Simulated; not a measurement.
# Ti: 5 runs along one coordinate

System: Ti (8 atoms in the cell).
Method: DFT PBEsol, scalar-relativistic, plane waves, PAW, no spin polarisation.

The 5 runs differ only in the geometry, by a shift of atoms along one path in a fixed cell. The shift s is measured from run 3: Ti1 moves along the Cartesian direction (−0.58, −0.58, −0.58). The structure derives from an entry of the Crystallography Open Database.

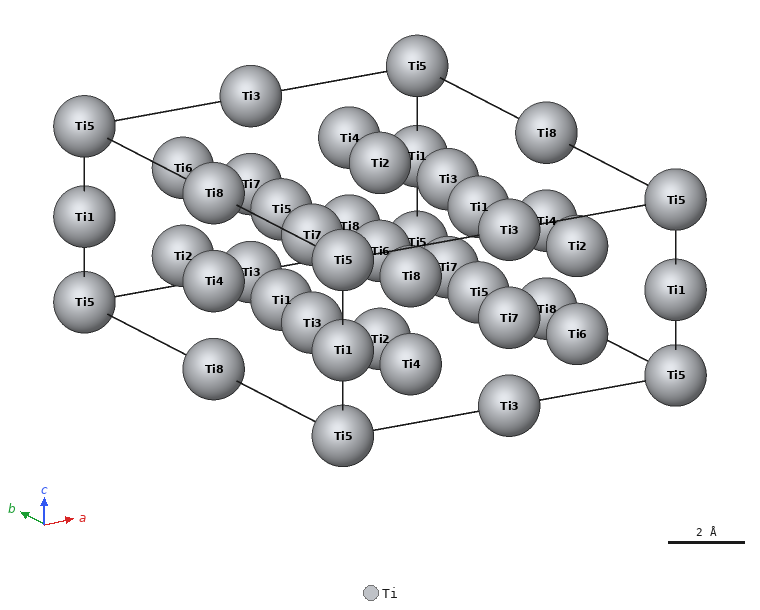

Figure 1. The structure of run 3 (spheres-only view of the cell 3 times as large as that of the calculation, set on its symmetry axes, seen at an oblique angle; atoms are numbered from 1 in the order of the input). An atom can appear more than once, as a periodic image.

### Input of run 3
```yaml
crystal:
  lattice:
    - [3.282, 3.282, -3.282]
    - [3.282, -3.282, 3.282]
    - [-3.282, -3.282, -3.282]
  atoms:
    - { symbol: Ti, position: [0.0, 0.0, 0.4868064381] }
    - { symbol: Ti, position: [0.5, 0.0, 0.5] }
    - { symbol: Ti, position: [0.0, 0.5, 0.5] }
    - { symbol: Ti, position: [0.5, 0.5, 0.5] }
    - { symbol: Ti, position: [0.0, 0.0, 0.0] }
    - { symbol: Ti, position: [0.5, 0.0, 0.0] }
    - { symbol: Ti, position: [0.0, 0.5, 0.0] }
    - { symbol: Ti, position: [0.5, 0.5, 0.0] }
basis:
  ecutwfc: 420
kpoints:
  mp_grid: { grid: [10, 10, 10] }
hamiltonian:
  xc: pbesol
scf:
  occupations: { method: gaussian, width: 0.15 }
output:
  forces: true
  stress: true
  eigenvalues: true
```

Command:
```bash
dft run input.yaml --threads 2 --pin off --max-ram 5120MiB --backend cpu --events-out ev --progress --plain --runs-dir out
```

Run 4 differs from it as follows:
```diff
-    - { symbol: Ti, position: [0.0, 0.0, 0.4868064381] }
+    - { symbol: Ti, position: [0.0, 0.0, 0.493403219] }
```

### Results, with one run withheld

| run | shift s of Ti1 (Å) | free energy per atom, from the lowest run given (meV) | pressure (GPa) | force along the path (eV/Å) |
| --- | --- | --- | --- | --- |
| 1 | −0.1500 | 5.98 | −6.41 | 0.566 |
| 2 | −0.0375 | 0.78 | −6.59 | 0.207 |
| 3 | 0.0000 | 0.00 | −6.63 | 0.128 |
| 4 | 0.0375 | ? | ? | ? |
| 5 | 0.2250 | 1.97 | −6.55 | −0.305 |

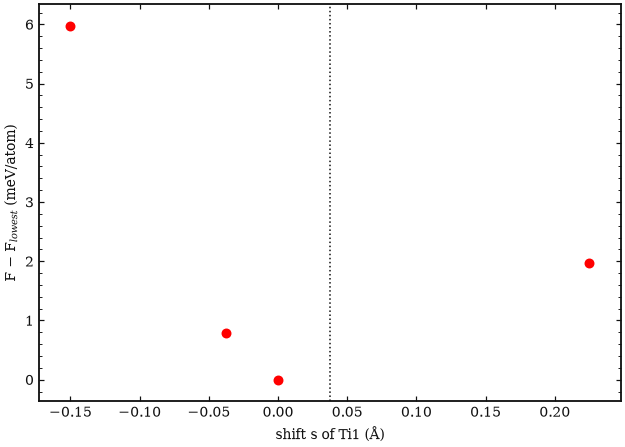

Figure 2. Free energy per atom of the runs given; the dotted line marks run 4.

What should run 4 give?

A quadratic polynomial in the coordinate, fitted to the 4 runs given, misses them by at most 0.09 meV per atom. With x = s − 0.0094, it reads F = −0.26302 − 18.047 x + 131.85 x² (meV per atom). At run 4 it gives −0.67 meV per atom, and the run itself gives −0.44. The slope of the fit gives a force −dF/ds of 0.085 eV/Å along the path (summed over the atoms that move), and the printed forces give 0.060 eV/Å. The fit has its minimum at s = 0.0778 Å.

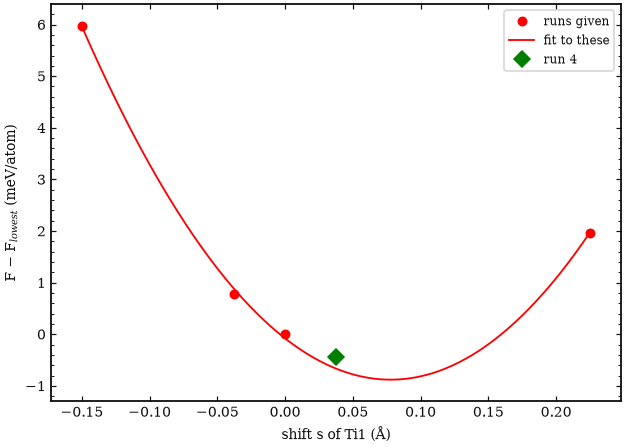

Figure 3. The fit and the withheld run.

### Output, shortened to warnings, some set-up lines, iterations and results (run 4)
```
Basis set: ecut = 420 eV, 2779 PW (Γ), exchange–correlation on 80×80×80 points (8 copies of the dense FFT grid, shifted against one another)
Symmetry: 6 space group operations
k-points: 116 of 1000 (time reversal used)
Initial density: superposition of atomic densities (neutral atoms: chi_scale 0, normalization atom), corrected by the library's trained network
[...]
SCF iter   1: F=—  HF=-19790.244681 eV  |F-HF|=—  |Δ(HF+E_count)|=         —  Δρ=4.72e-3  dr2=1.75e-2  ethr=1.77e-3  ⟨swp⟩=5.3  Hψ=25526  notcnv=0
SCF iter   2: F=—  HF=-19790.239285 eV  |F-HF|=—  |Δ(HF+E_count)|=   5.40e-3  Δρ=2.18e-3  dr2=3.76e-3  ethr=1.83e-5  ⟨swp⟩=3.0  Hψ=14137  notcnv=0
SCF iter   3: F=—  HF=-19790.238601 eV  |F-HF|=—  |Δ(HF+E_count)|=   6.84e-4  Δρ=4.25e-4  dr2=2.17e-4  ethr=3.92e-6  ⟨swp⟩=2.7  Hψ=13059  notcnv=0
SCF iter   4: F=—  HF=-19790.238607 eV  |F-HF|=—  |Δ(HF+E_count)|=   5.77e-6  Δρ=1.69e-4  dr2=2.38e-5  ethr=2.26e-7  ⟨swp⟩=2.3  Hψ=9824  notcnv=0
SCF iter   5: F=—  HF=-19790.238600 eV  |F-HF|=—  |Δ(HF+E_count)|=   6.99e-6  Δρ=5.07e-5  dr2=2.77e-6  ethr=2.48e-8  ⟨swp⟩=1.0  Hψ=6689  notcnv=0  defer=1
SCF iter   6: F=—  HF=-19790.238600 eV  |F-HF|=—  |Δ(HF+E_count)|=   9.68e-8  Δρ=1.37e-5  dr2=2.89e-7  ethr=2.89e-9  ⟨swp⟩=1.6  Hψ=6834  notcnv=0  defer=1
SCF iter   7: F=-19790.238600 eV  HF=-19790.238600 eV  |F-HF|=1.47e-8  |Δ(HF+E_count)|=   3.76e-8  Δρ=4.06e-6  dr2=2.29e-8  ethr=1.04e-10  ⟨swp⟩=9.4  Hψ=22913  notcnv=0
SCF 1 converged in 7 iterations: F = -19790.238600 eV  dr2 = 2.29e-8
SCF converged after 7 iterations
Free energy (F): -19790.238600 eV
Harris-Foulkes:  -19790.238600 eV  (|F-HF|=1.47e-8)
Internal energy: -19790.022861 eV  (E = F + TS)
E sigma→0 (E₀):  -19790.130730 eV
Entropy (-TS):   -0.215739 eV (-26.967 meV/atom)
Fermi energy:    12.726490 eV
--- Per-component energies (eV) ---
  E_band       = -1283.863737
  E_kinetic    = 2174.770374
  E_local      = -6587.599966  (includes V_loc(G=0)·N_el)
  E_nonlocal   = 77.157418
  E_hartree    = 2692.538964
  E_xc         = -770.965714
  E_vxc        = -968.535335  (∫ρ·V_xc dr)
  E_paw        = -8180.354218  (= ΣΔE_a)
  E_vpaw       = -1364.722114  (= ΣTr[D̂ρ^β])
  E_aug_tail   = 0.000921  (compensation charges beyond the density's cutoff)
  E_ewald      = -9196.685714
  E_core_change = 1.115074  (= ΣΔE_core)
  E_smearing   = -0.215739  (= −TS)
  E_closure    = 0.000000  (closes the sum)
  Σ components = -19790.238600   (vs F -19790.238600, Δ=0.00e0)
--- Forces (eV/Å), atoms counted from 1 ---
  atom   1  Ti    -0.03490534    -0.03490534    -0.03490534
  atom   2  Ti     0.01896426     0.01896426    -0.02009965
  atom   3  Ti     0.01896426    -0.02009965     0.01896426
  atom   4  Ti    -0.05169995     0.00541411     0.00541411
  atom   5  Ti     0.05794822     0.05794822     0.05794822
  atom   6  Ti     0.00541411     0.00541411    -0.05169995
  atom   7  Ti     0.00541411    -0.05169995     0.00541411
  atom   8  Ti    -0.02009965     0.01896426     0.01896426
  max |Σ_I F_I| component: 9.54e-9 eV/Å
--- Stress (GPa, compression-positive) ---
       -6.645054       0.010494       0.010494
        0.010494      -6.645054       0.010494
        0.010494       0.010494      -6.645054
  P = ⅓ Tr σ = -6.6451 GPa (-66.451 kbar)
```

Cost: 5 timed runs behind this (PBEsol single point; inputs of 8 atoms) took 37 to 44 s of wall time each (median 43 s), on 2 threads of Intel Xeon Platinum 8259CL (Skylake/Cascade Lake). The hosts were shared, so the times are rough. The program was a development build.
